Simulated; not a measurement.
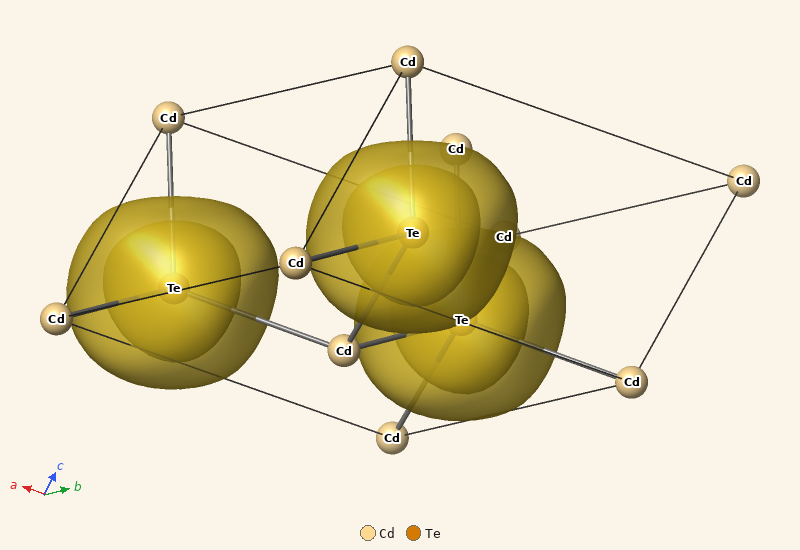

Figure 1: CdTe. Isosurface of the ELF at 0.55 (yellow), seen at an oblique angle. Only the valence region is drawn (cores and ρ < 0.01 e/Å³ removed). Sticks mark near contacts.

Space group Cm; changed on purpose from its base cell (atom 2 (Te) moved by (-0.225, +0.000) A along [1 1 0] and z); not relaxed (largest force 1.3 eV/Å); computed pressure about 5 GPa in this cell.

These are results of DFT PBE, scalar-relativistic, plane waves, PAW, not measurements.

In a PAW calculation such maps are meaningful between the atoms, not at the nuclei.

```
CELL_PARAMETERS angstrom
3.20500 3.20500 6.41000
-3.20500 3.20500 0.00000
-3.20500 -3.20500 0.00000
ATOMIC_POSITIONS crystal
Cd 0.00000 0.00000 0.00000
Cd 0.50000 0.50000 0.00000
Te 0.25000 0.50000 0.29964
Te 0.75000 0.00000 0.29964
```

Q: What do the ELF domains correspond to?

A: At this value the surface marks out two regions wrapped around Te (the valence shell of each), counted in one cell of 4 atoms. Regions shared between cells count once. Along the contacts the grid gives the following. Cd–Te (2.60 Å): the ELF is about 0.45 at the midpoint. Cd–Te (2.78 Å): the ELF is about 0.50 at the midpoint.

Q: Does the calculation give a band gap?

A: It is gapped, with a Kohn–Sham gap of 0.80 eV at the computed k-points (the band edges may lie off the mesh, which would make the gap smaller).

The PBE single point behind this (2 atoms in its input) needed 14 s of wall time on one thread of Intel Xeon Platinum 8488C (Sapphire Rapids), with a peak memory of 0.55 GiB. The command was `dft run input.yaml --threads 1 --pin off --max-ram 2560MiB --backend cpu --events-out ev --progress --plain --runs-dir out`. The host was shared, and the program was a development build.
